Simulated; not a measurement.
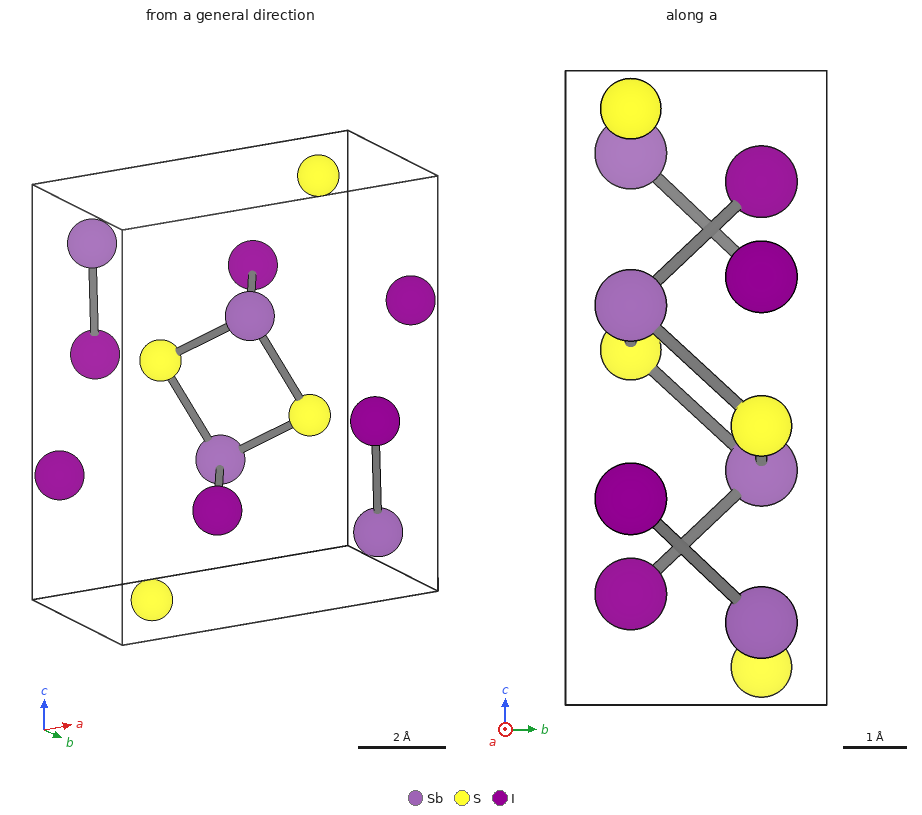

This ball-and-stick model is shown from a general direction and along the a axis. The outline marks the conventional unit cell.

Work out the formula from the picture.

SbSI. The cell holds 4 Sb, 4 S, 4 I, counting shared atoms by their share.

Lattice type?

Primitive orthorhombic.

Space group?

Pnma (No. 62), with Sb on 4c, S on 4c and I on 4c.

Describe the connectivity.

The bonds build SbSI chains along [010].

It goes back to a structure as deposited in the Crystallography Open Database. Earlier steps of the study may have refined or changed the cell and positions. The program was used for an electronic-structure calculation on it.

At this level of theory the cell isn't at rest (force components up to 0.9 eV/Å), so its distances can differ from those at equilibrium, the more so the softer the solid.

Run time: the PBEsol single point behind this (12 atoms in its input) needed 4.6 s of wall time on 4 threads of Intel Xeon Platinum 8581C (Emerald Rapids), with a peak memory of 1.2 GiB. The host was shared with other jobs. The program was a development build.
